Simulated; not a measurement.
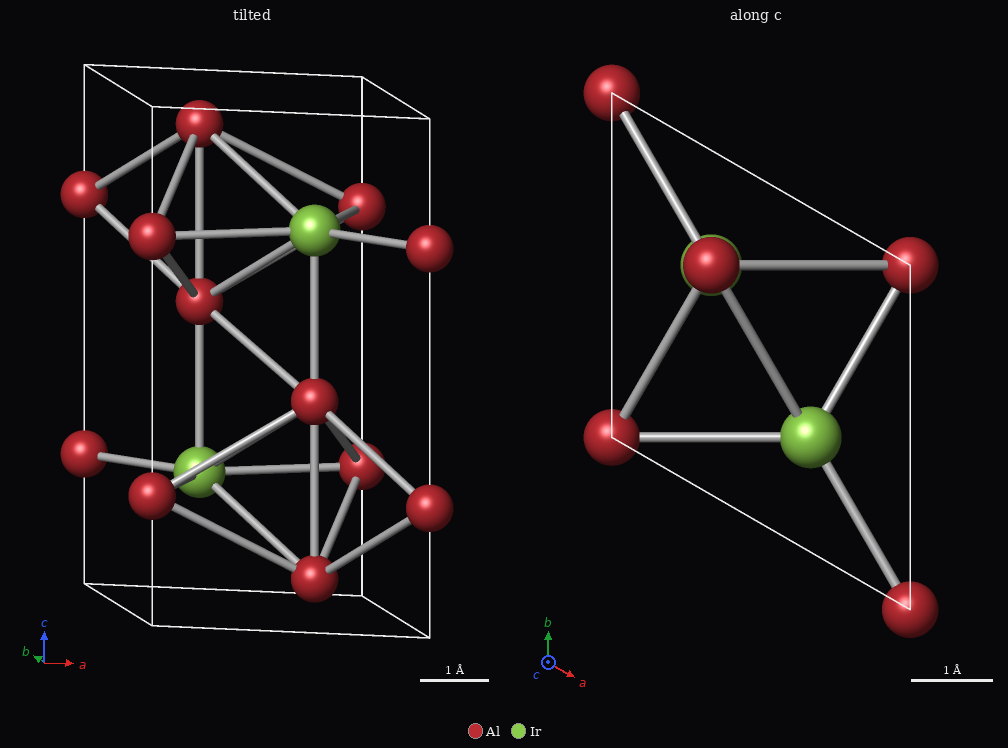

View slightly off an axis and along the c axis, drawn as a ball-and-stick model. Atoms at the boundary of the conventional unit cell (the box) are drawn once for each face, edge or corner they touch. Cell: a = 4.30 Å, b = 4.30 Å, c = 7.79 Å, α = 90.00°, β = 90.00°, γ = 120.00°.

Its origin is a structure listed in the Materials Project. Earlier steps of the study may have refined or changed the cell and positions. A calculation with the program used it as input.

> State composition, symmetry and coordination.

The stoichiometry is Al3Ir. It is primitive hexagonal, space group P6_3/mmc (No. 194). Content of the cell: 6 Al, 2 Ir (Z = 2). Numbers of contacts at bonding distance: Al 9 to 11 (mean 10.3) and Ir 11.

Calculation details: DFT PBE, scalar-relativistic, plane waves, PAW; a 420 eV plane-wave basis, a 12×12×6 k-point grid, Gaussian smearing of 0.1 eV, no spin polarisation.

> What does the calculation say: metal or gapped?

No gap: in this calculation bands cross the Fermi level.

> What are the atomic charges by Bader's partition?

Al +1.67 to +1.85 e; Ir -5.19 e.

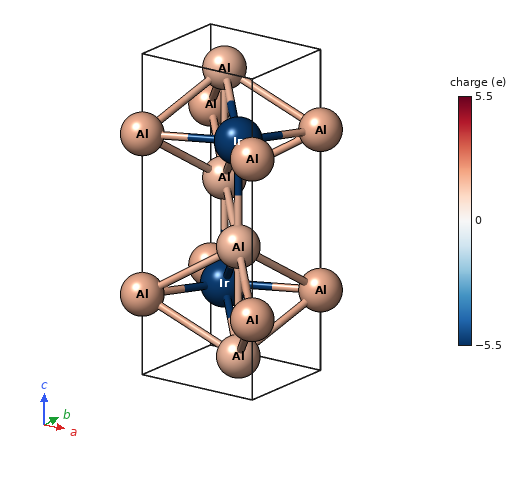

The atoms coloured by those charges. The run's cell of 8 atoms is drawn.

> Do the forces and the stress vanish for this geometry?

Yes. All forces vanish to within 0.01 eV/Å. The pressure is 0.0 GPa, close to zero.

The PBE single point behind this (8 atoms in its input) needed 3.3 min of wall time on one thread of AMD EPYC 7R43 (Zen 3), with a peak memory of 0.76 GiB. Command: `dft run input.yaml --threads 1 --pin off --max-ram 2560MiB --backend cpu --events-out ev --progress --plain --runs-dir out`. The host was shared with other jobs. The program was a development build.
